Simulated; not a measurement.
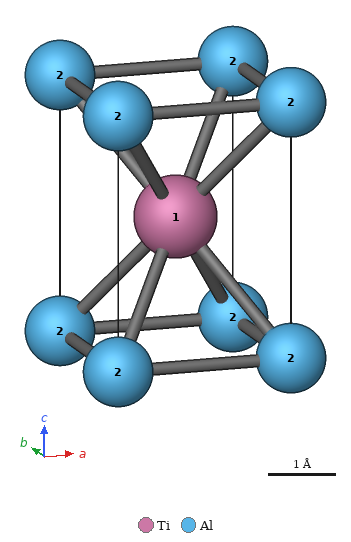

Fig. 1: The starting structure (ball-and-stick view of the cell of the calculation, seen slightly off an axis; atoms are numbered from 1 in the order of the input). Near neighbours in the crystal (not all of them lie inside the picture): Ti has 8 Al at 2.78 Å and 4 Ti at 2.75 Å; Al has 4 Al at 2.75 Å and 8 Ti at 2.78 Å.

## Run report: TiAl, geometry relaxation

- system: TiAl (P4/mmm, 2 atoms in the cell)
- method: DFT PBE, scalar-relativistic, plane waves, PAW, no spin polarisation

The structure derives from a Materials Project entry. It belongs to a series of runs on one base structure; here: relaxed at 10 GPa. Figures and captions count atoms from 1; the log counts them from 0 in places.

### The program's output
```
Engine: dft, x86_64-unknown-linux-gnu
Pseudopotentials: kind: paw
Pseudopotential: Ti, paw, valence charge 12, recommended cutoff 420 eV (normal), Ti.paw
Pseudopotential: Al, paw, valence charge 3, recommended cutoff 420 eV (normal), Al.paw
Functional definition: PBE
  parameter kappa = 0.804
  parameter beta = 0.06672455060314922
  exchange = pbe_x(kappa = kappa, mu = beta*pi^2/3)
  correlation = pbe_c(beta = beta)
Crystal: 2 atoms, lattice volume = 30.060 Å³
Basis set: ecut = 420 eV, 593 PW (Γ), exchange–correlation on 40×40×54 points (8 copies of the dense FFT grid, shifted against one another)
Bands: 12, of which v1, the nominal top of the filled ones, is band 8 counted from 1 (7 counted from 0)
Symmetry: 16 space group operations
Space group: P4/mmm (ITA 123), of the structure as read, at distance tolerance 3.1e-5 Å
k-points: 216 of 1960
Non-local potential: Ti, projectors of the file, l = 0: 3, l = 1: 2, l = 2: 3, l = 3: 1
Non-local potential: Al, projectors of the file, l = 0: 2, l = 1: 2, l = 2: 1
PAW form: soft (Blöchl's): semilocal exchange-correlation on the pseudo side does not see the compensation charge
PAW one-centre angular grid: Ti, 590 points (default); XC on 64 Gauss nodes
PAW one-centre angular grid: Al, 110 points (default); XC on 64 Gauss nodes
Initial density: superposition of atomic densities (neutral atoms: chi_scale 0, normalization atom), corrected by the library's trained network
Initial wavefunctions: pseudopotential atomic-orbital guess
Functional: x = pbe(κ = 0.804, μ = 0.2195149727645171), c = pbe(β = 0.06672455060314922)
SCF iter   1: F=—  HF=-3037.913588 eV  |F-HF|=—  |Δ(HF+E_count)|=         —  Δρ=4.32e-3  dr2=6.45e-3  ethr=1.77e-3  ⟨swp⟩=4.9  Hψ=13093  notcnv=0
preconditioner: auto → none  [metal: Δε(μ)=0.033 eV  Ē_g=5.623 eV  σ=0.100 eV  W_gap=0.18  n_scr=6 (ndim 8)  ℏωp=17.9 eV  f_vac=0.000  D(μ)=1.58/eV (n_scr^D=14)  sad-step TF]
SCF iter   2: F=—  HF=-3037.912775 eV  |F-HF|=—  |Δ(HF+E_count)|=   8.13e-4  Δρ=2.64e-3  dr2=3.22e-3  ethr=4.30e-5  ⟨swp⟩=1.0  Hψ=4320  notcnv=0
SCF iter   3: F=—  HF=-3037.912231 eV  |F-HF|=—  |Δ(HF+E_count)|=   5.44e-4  Δρ=1.96e-4  dr2=3.98e-6  ethr=2.14e-5  ⟨swp⟩=1.9  Hψ=3013  notcnv=0
SCF iter   4: F=—  HF=-3037.912206 eV  |F-HF|=—  |Δ(HF+E_count)|=   2.55e-5  Δρ=4.26e-5  dr2=1.48e-7  ethr=2.65e-8  ⟨swp⟩=2.5  Hψ=4000  notcnv=0
iter 5 did not close the SCF: its close was put off for the readings that it lacked (scf_convergence_deferred on its scf_iter line)
SCF iter   5: F=-3037.912206 eV  HF=-3037.912206 eV  |F-HF|=1.25e-9  |Δ(HF+E_count)|=   1.46e-7  Δρ=3.63e-6  dr2=2.98e-9  ethr=9.87e-10  ⟨swp⟩=2.2  Hψ=3393  notcnv=0
SCF iter   6: F=-3037.912206 eV  HF=-3037.912206 eV  |F-HF|=1.29e-10  |Δ(HF+E_count)|=  8.28e-11  Δρ=8.65e-7  dr2=1.73e-10  ethr=1.99e-11  ⟨swp⟩=4.5  Hψ=12413  notcnv=0
SCF 1 converged in 6 iterations: F = -3037.912206 eV  dr2 = 1.73e-10
  greatest PAW one-centre occupation: 0.999 electrons in one spin orbital (limit 2), on the Ti atom at site 0 (counted from 0), in its partial waves of l = 0
relax step   1: F+E_penalty+E_count = -3037.91220601 eV  Δ(F+E_penalty+E_count) = +0.000e0 eV  max|allowed force component| = 1.437e-29 eV/Å  Δτ_max = 0.0000 Å  P = +10.186 GPa  Ω = 30.060 Å³  (6 SCF iters, dr2 threshold 1.00e-7 eV, accepted)
Crystal: 2 atoms, lattice volume = 30.116 Å³
Initial density: handed on by an earlier stage of this run
Initial wavefunctions: those handed on with the density
iter 1 solved again at ethr=1.42e-8 eV; its pass at ethr=3.10e-3 eV (dr2=2.14e-6 eV) is discarded
SCF iter   1: F=—  HF=-3037.915744 eV  |F-HF|=—  |Δ(HF+E_count)|=         —  Δρ=6.77e-5  dr2=2.30e-6  ethr=1.42e-8  ⟨swp⟩=2.0  Hψ=16121  notcnv=0
preconditioner: auto → none  [metal: Δε(μ)=0.022 eV  Ē_g=5.632 eV  σ=0.100 eV  W_gap=0.12  n_scr=6 (ndim 8)  ℏωp=17.9 eV  f_vac=0.000  D(μ)=1.57/eV (n_scr^D=14)]
SCF iter   2: F=—  HF=-3037.915714 eV  |F-HF|=—  |Δ(HF+E_count)|=   2.95e-5  Δρ=2.76e-5  dr2=1.35e-7  ethr=1.42e-8  ⟨swp⟩=2.0  Hψ=3344  notcnv=0
iter 3 did not close the SCF: its close was put off for the readings that it lacked (scf_convergence_deferred on its scf_iter line)
SCF iter   3: F=-3037.915714 eV  HF=-3037.915714 eV  |F-HF|=5.47e-9  |Δ(HF+E_count)|=   9.63e-8  Δρ=7.71e-6  dr2=1.10e-8  ethr=9.01e-10  ⟨swp⟩=2.1  Hψ=3114  notcnv=0
iter 4 did not close the SCF: its close was put off for the readings that it lacked (scf_convergence_deferred on its scf_iter line)
SCF iter   4: F=-3037.915714 eV  HF=-3037.915714 eV  |F-HF|=3.46e-11  |Δ(HF+E_count)|=   4.19e-9  Δρ=6.84e-7  dr2=7.41e-11  ethr=7.35e-11  ⟨swp⟩=2.0  Hψ=3318  notcnv=0
iter 5 did not close the SCF: its close was put off for the readings that it lacked (scf_convergence_deferred on its scf_iter line)
SCF iter   5: F=-3037.915714 eV  HF=-3037.915714 eV  |F-HF|=9.09e-13  |Δ(HF+E_count)|=  4.00e-11  Δρ=9.56e-8  dr2=1.22e-12  ethr=1.00e-12  ⟨swp⟩=1.6  Hψ=2943  notcnv=0
SCF iter   6: F=-3037.915714 eV  HF=-3037.915714 eV  |F-HF|=9.09e-13  |Δ(HF+E_count)|=  9.09e-13  Δρ=1.18e-8  dr2=4.14e-14  ethr=1.00e-12  ⟨swp⟩=3.0  Hψ=8825  notcnv=0
SCF 2 converged in 6 iterations: F = -3037.915714 eV  dr2 = 4.14e-14
relax step   2: F+E_penalty+E_count = -3037.91571414 eV  Δ(F+E_penalty+E_count) = -3.508e-3 eV  max|allowed force component| = 2.071e-29 eV/Å  Δτ_max = 0.0000 Å  P = +9.902 GPa  Ω = 30.116 Å³  energy of the carried Pulay correction = -1.626e-5 eV  (6 SCF iters, dr2 threshold 1.01e-7 eV, accepted)
Crystal: 2 atoms, lattice volume = 30.097 Å³
iter 1 solved again at ethr=1.43e-9 eV; its pass at ethr=3.10e-3 eV (dr2=2.14e-7 eV) is discarded
SCF iter   1: F=—  HF=-3037.914551 eV  |F-HF|=—  |Δ(HF+E_count)|=         —  Δρ=2.20e-5  dr2=2.17e-7  ethr=1.43e-9  ⟨swp⟩=2.0  Hψ=16128  notcnv=0
preconditioner: auto → none  [metal: Δε(μ)=0.021 eV  Ē_g=5.635 eV  σ=0.100 eV  W_gap=0.12  n_scr=6 (ndim 8)  ℏωp=17.9 eV  f_vac=0.000  D(μ)=1.57/eV (n_scr^D=14)]
iter 2 did not close the SCF: its close was put off for the readings that it lacked (scf_convergence_deferred on its scf_iter line)
SCF iter   2: F=-3037.914523 eV  HF=-3037.914523 eV  |F-HF|=1.39e-8  |Δ(HF+E_count)|=   2.81e-5  Δρ=9.93e-6  dr2=1.74e-8  ethr=1.43e-9  ⟨swp⟩=2.0  Hψ=3358  notcnv=0
iter 3 did not close the SCF: its close was put off for the readings that it lacked (scf_convergence_deferred on its scf_iter line)
SCF iter   3: F=-3037.914523 eV  HF=-3037.914523 eV  |F-HF|=9.99e-10  |Δ(HF+E_count)|=   1.15e-8  Δρ=2.75e-6  dr2=1.82e-9  ethr=1.16e-10  ⟨swp⟩=2.2  Hψ=3339  notcnv=0
iter 4 did not close the SCF: its close was put off for the readings that it lacked (scf_convergence_deferred on its scf_iter line)
SCF iter   4: F=-3037.914523 eV  HF=-3037.914523 eV  |F-HF|=5.46e-12  |Δ(HF+E_count)|=  7.27e-10  Δρ=2.57e-7  dr2=9.56e-12  ethr=1.21e-11  ⟨swp⟩=2.0  Hψ=3330  notcnv=0
iter 5 did not close the SCF: its close was put off for the readings that it lacked (scf_convergence_deferred on its scf_iter line)
SCF iter   5: F=-3037.914523 eV  HF=-3037.914523 eV  |F-HF|=9.09e-13  |Δ(HF+E_count)|=  4.55e-12  Δρ=6.45e-8  dr2=5.61e-13  ethr=1.00e-12  ⟨swp⟩=1.0  Hψ=2592  notcnv=0
SCF iter   6: F=-3037.914523 eV  HF=-3037.914523 eV  |F-HF|=4.55e-13  |Δ(HF+E_count)|=  4.55e-13  Δρ=4.78e-9  dr2=2.66e-15  ethr=1.00e-12  ⟨swp⟩=2.8  Hψ=8014  notcnv=0
SCF 3 converged in 6 iterations: F = -3037.914523 eV  dr2 = 2.66e-15
relax step   3: F+E_penalty+E_count = -3037.91452310 eV  Δ(F+E_penalty+E_count) = +1.191e-3 eV  max|allowed force component| = 1.114e-29 eV/Å  Δτ_max = 0.0000 Å  P = +9.999 GPa  Ω = 30.097 Å³  energy of the carried Pulay correction = -1.069e-5 eV  (6 SCF iters, accepted)
Initial wavefunctions: pseudopotential atomic-orbital guess (no wavefunctions were taken with the density)
iter 1 solved again at ethr=2.85e-9 eV; its pass at ethr=3.10e-3 eV (dr2=4.28e-7 eV) is discarded
SCF iter   1: F=—  HF=-3037.914562 eV  |F-HF|=—  |Δ(HF+E_count)|=         —  Δρ=3.67e-6  dr2=2.44e-9  ethr=2.85e-9  ⟨swp⟩=3.0  Hψ=20713  notcnv=0
SCF iter   2: F=—  HF=-3037.914534 eV  |F-HF|=—  |Δ(HF+E_count)|=   2.80e-5  Δρ=1.96e-6  dr2=9.21e-10  ethr=1.63e-11  ⟨swp⟩=3.0  Hψ=4657  notcnv=0
SCF iter   3: F=—  HF=-3037.914534 eV  |F-HF|=—  |Δ(HF+E_count)|=  4.55e-12  Δρ=1.30e-6  dr2=3.13e-10  ethr=6.14e-12  ⟨swp⟩=1.0  Hψ=2592  notcnv=0
SCF iter   4: F=—  HF=-3037.914534 eV  |F-HF|=—  |Δ(HF+E_count)|=  7.19e-11  Δρ=6.55e-7  dr2=7.89e-11  ethr=2.09e-12  ⟨swp⟩=1.0  Hψ=2592  notcnv=0
iter 5 did not close the SCF: its close was put off for the readings that it lacked (scf_convergence_deferred on its scf_iter line)
SCF iter   5: F=-3037.914534 eV  HF=-3037.914534 eV  |F-HF|=1.82e-12  |Δ(HF+E_count)|=  2.27e-11  Δρ=2.31e-7  dr2=1.01e-11  ethr=1.00e-12  ⟨swp⟩=1.0  Hψ=2592  notcnv=0
SCF iter   6: F=-3037.914534 eV  HF=-3037.914534 eV  |F-HF|=1.36e-12  |Δ(HF+E_count)|=  4.55e-13  Δρ=1.28e-7  dr2=3.23e-12  ethr=1.00e-12  ⟨swp⟩=3.0  Hψ=8308  notcnv=0
SCF 4 converged in 6 iterations: F = -3037.914534 eV  dr2 = 3.23e-12
relax step   4: F+E_penalty+E_count = -3037.91453422 eV  Δ(F+E_penalty+E_count) = -1.112e-5 eV  max|allowed force component| = 2.050e-29 eV/Å  Δτ_max = 0.0000 Å  P = +9.999 GPa  Ω = 30.097 Å³  stress off target by 8.18e-3 GPa  SCF on the basis re-selected at this cell (its energy is not comparable with the rows above)  (6 SCF iters)
```

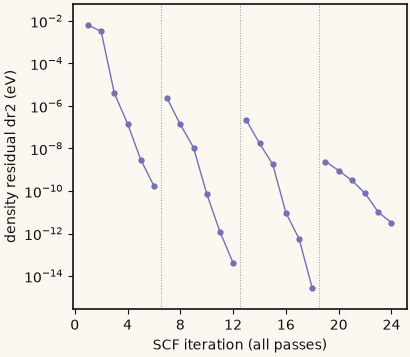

Fig. 2: Convergence of the self-consistent field: density residual dr2 against the SCF iteration. The dotted lines part the SCF passes of the relaxation: geometry steps, rejected trials and re-solves on a re-selected basis. The passes take 6, 6, 6 and 6 iterations.

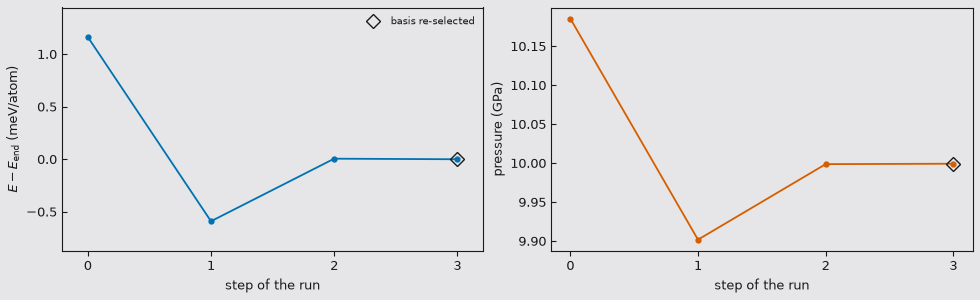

Fig. 3: Progress of the relaxation, step by step (the first geometry is step 0 here and step 1 in the log). The atoms keep their places relative to the cell (all moves are under 0.005 Å). The volume changes by +0.1 %, with a = b 2.751 → 2.752 Å (+0.1 %), c 3.973 → 3.974 Å (0.0 %). The space group stays P4/mmm (No. 123). Over 2 geometry steps the energy falls by 1.2 meV per atom. All forces vanish by symmetry, so only the cell relaxes. The pressure goes from 10.19 to 10.00 GPa. A last SCF at the same geometry on a re-selected plane-wave basis shifts the energy by next to nothing (0.0 meV per atom). (Atoms are counted from 1 in the order of the input.)

```
basis re-selected at this cell: Δ(F+E_penalty+E_count) = -1.112e-5 eV, ΔP = +0.001 GPa vs the last step (what re-selecting the basis moved, of the pressure what is left beyond the Pulay correction that the steps carried, after the strain that the cell walked since its last selection, with what the two solves' SCF thresholds leave and, on support functions, any second-order correction that the steps lacked; it is no measure of the basis error at this ecutwfc). This SCF's stress stands 8.18e-3 GPa from its target on what of the cell is left free (relax.cell.stress_tol is 8.00e-2 GPa) and its largest allowed force component is 2.05e-29 eV/Å (relax.f_tol is 8.00e-3 eV/Å): within both
SCF converged after 6 iterations
Free energy (F): -3037.914534 eV
Harris-Foulkes:  -3037.914534 eV  (|F-HF|=1.36e-12)
Internal energy: -3037.906698 eV  (E = F + TS)
E sigma→0 (E₀):  -3037.910616 eV
Entropy (-TS):   -0.007836 eV (-3.918 meV/atom)
Fermi energy:    11.993454 eV
--- Per-component energies (eV) ---
  E_band       = -149.003443
  E_kinetic    = 299.723014
  E_local      = -1040.577988  (includes V_loc(G=0)·N_el)
  E_nonlocal   = 19.533213
  E_hartree    = 450.712688
  E_xc         = -138.943470
  E_vxc        = -153.211089  (∫ρ·V_xc dr)
  E_paw        = -1516.022791  (= ΣΔE_a)
  E_vpaw       = -175.896089  (= ΣTr[D̂ρ^β])
  E_aug_tail   = 0.000124  (compensation charges beyond the density's cutoff)
  E_ewald      = -1112.331488
  E_smearing   = -0.007836  (= −TS)
  E_closure    = 0.000000  (closes the sum)
  Σ components = -3037.914534   (vs F -3037.914534, Δ=0.00e0)
--- Forces (eV/Å), atoms counted from 1 ---
  atom   1  Ti     0.00000000    -0.00000000     0.00000000
  atom   2  Al     0.00000000     0.00000000     0.00000000
  max |Σ_I F_I| component: 4.10e-29 eV/Å
--- Stress (GPa, compression-positive) ---
       10.002974       0.000000       0.000000
        0.000000      10.002974       0.000000
        0.000000       0.000000       9.991819
  P = ⅓ Tr σ = 9.9993 GPa (99.993 kbar)
--- Band table (eV; the first three rows and the last of 216) ---
  k-point 0: bands = ["-44.4412", "-20.8585", "-20.3542", "-20.3542", "2.6135", "9.9694", "11.0365", "11.7039", "14.3545", "14.3545", "15.6193", "18.7237"]
  k-point 1: bands = ["-44.4411", "-20.8609", "-20.3542", "-20.3542", "2.7118", "9.5807", "11.0537", "11.8841", "14.3140", "14.3140", "15.6208", "19.0115"]
  k-point 2: bands = ["-44.4409", "-20.8671", "-20.3540", "-20.3540", "2.9975", "8.7388", "11.0995", "12.1851", "14.2126", "14.2126", "15.6246", "19.7488"]
  k-point 215: bands = ["-44.2858", "-20.8695", "-20.8695", "-20.7269", "9.2286", "9.5580", "9.5580", "14.2051", "14.3366", "14.7128", "16.4858", "16.4858"]
--- Relaxed structure (3 steps of the walk, 3 accepted, 1 SCFs on fresh bases) ---
  F+E_penalty+E_count = -3037.91453422 eV   max|allowed force component| = 2.050e-29 eV/Å   (the final SCF, on the basis selected at the relaxed cell)
  cell:  # Å, volume = 30.0966 Å³
    - [2.7520599295873263, 0.0, 0.0]
    - [0.0, 2.7520599295873263, 0.0]
    - [0.0, 0.0, 3.9737566749146547]
  atoms:
    - { symbol: Ti, position: [0.5, 0.5, 0.5] }
    - { symbol: Al, position: [-6.837691296301386e-38, 1.3675382592602771e-37, 0.0] }
```

### Trajectory as extended XYZ (Å, eV, eV/Å), 4 frames, from step=1 to step=4
```
2
Lattice="2.7506 0.0000 0.0000 0.0000 2.7506 0.0000 0.0000 0.0000 3.9730" Properties=species:S:1:pos:R:3:forces:R:3 step=1 energy=-3037.91221 pressure_GPa=10.19
Ti    1.3753    1.3753    1.9865    0.0000   0.0000   0.0000
Al    0.0000    0.0000    0.0000    0.0000   0.0000   0.0000
2
Lattice="2.7526 0.0000 0.0000 0.0000 2.7526 0.0000 0.0000 0.0000 3.9747" Properties=species:S:1:pos:R:3:forces:R:3 step=2 energy=-3037.91571 pressure_GPa=9.90
Ti    1.3763    1.3763    1.9874    0.0000   0.0000   0.0000
Al    0.0000    0.0000    0.0000    0.0000   0.0000   0.0000
2
Lattice="2.7521 0.0000 0.0000 0.0000 2.7521 0.0000 0.0000 0.0000 3.9738" Properties=species:S:1:pos:R:3:forces:R:3 step=3 energy=-3037.91452 pressure_GPa=10.00
Ti    1.3760    1.3760    1.9869    0.0000   0.0000   0.0000
Al    0.0000    0.0000    0.0000    0.0000   0.0000   0.0000
2
Lattice="2.7521 0.0000 0.0000 0.0000 2.7521 0.0000 0.0000 0.0000 3.9738" Properties=species:S:1:pos:R:3:forces:R:3 step=4 energy=-3037.91453 pressure_GPa=10.00
Ti    1.3760    1.3760    1.9869    0.0000   0.0000   0.0000
Al    0.0000    0.0000    0.0000    0.0000   0.0000   0.0000
```

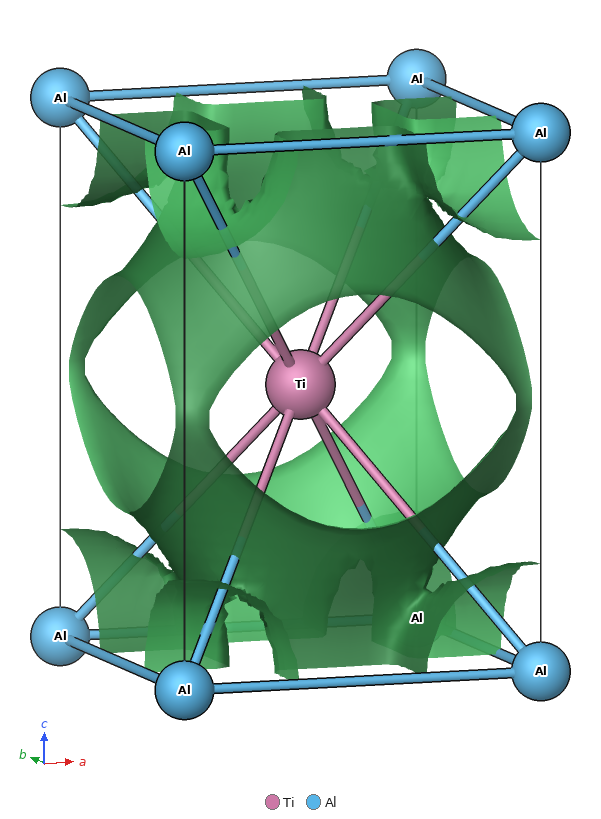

Fig. 4: Isosurface of the electron localisation function at 0.55 (green), seen slightly off an axis. Only the valence region is drawn (cores and ρ < 0.01 e/Å³ removed). Sticks mark near contacts. The outline is the cell set on symmetry axes. The ELF exceeds this value in one network that runs through the whole crystal, counted in one cell of 2 atoms. Along the contacts the grid gives the following. Ti–Ti (2.75 Å): the ELF is about 0.30 at the midpoint (no shared electron pair). Al–Al (2.75 Å): the ELF peaks at about 0.70 between the atoms. The fields are those of the smooth PAW valence density.

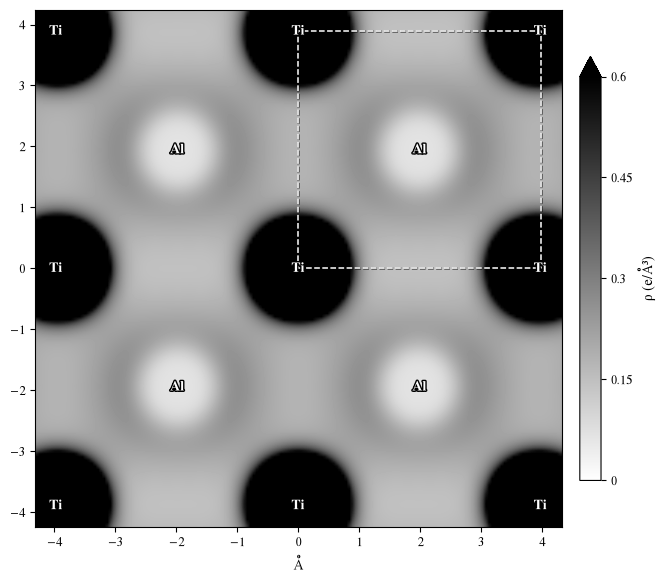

Fig. 5: Valence electron density on the (11̄0) plane of the conventional cell. The section cuts through Ti and Al sites. Ti–Al (2.78 Å): ρ at the midpoint is about 0.22 e/Å³. Away from the nuclei the density in this plane falls to 0.15 e/Å³ at its lowest.

This output came from the following input.

### Input
```yaml
crystal:
  lattice:
    - [2.750622805, 0.0, 0.0]
    - [0.0, 2.750622805, 0.0]
    - [0.0, 0.0, 3.973028249]
  atoms:
    - { symbol: Ti, position: [0.5, 0.5, 0.5] }
    - { symbol: Al, position: [0.0, 0.0, 0.0] }
basis:
  ecutwfc: 420
kpoints:
  mp_grid: { grid: [14, 14, 10] }
hamiltonian:
  xc: pbe
scf:
  occupations: { method: gaussian, width: 0.1 }
output:
  forces: true
  stress: true
  eigenvalues: true
  write_density: true
  write_potential: true
  elf: true
  volumetric_format: npy
relax:
  adjacent_minimum: "off"
  f_tol: 0.008
  max_steps: 50
  cell: { stress_tol: 0.08, p_target: 10.0 }
```

Launch command:
```bash
dft run input.yaml --threads 1 --pin off --max-ram 2560MiB --backend cpu --events-out ev --progress --plain --runs-dir out
```

### Summary

| quantity | value |
| --- | --- |
| outcome | converged |
| space group (tolerance 0.01 Å) | P4/mmm (123) |
| electrons treated | 15 |
| free energy | −3037.9145 eV |
| Fermi energy | 11.993 eV |
| gap on the k-point mesh | none (metallic) |
| pressure | 10.00 GPa |
| final volume | 30.10 Å³ |
| largest force (length of the vector) at the end | under 0.001 eV/Å |
| final cell | a = 2.752 Å, b = 2.752 Å, c = 3.974 Å, α = 90.00°, β = 90.00°, γ = 90.00° |
| hardware | 1 thread of Intel Xeon @ 2.70GHz, 189 GiB of memory available, shared host |
| wall time | 16 s |
| peak memory | 0.41 GiB |

### Remarks

The cell was relaxed to the target pressure of the input; what is minimised is then the enthalpy E + pV.
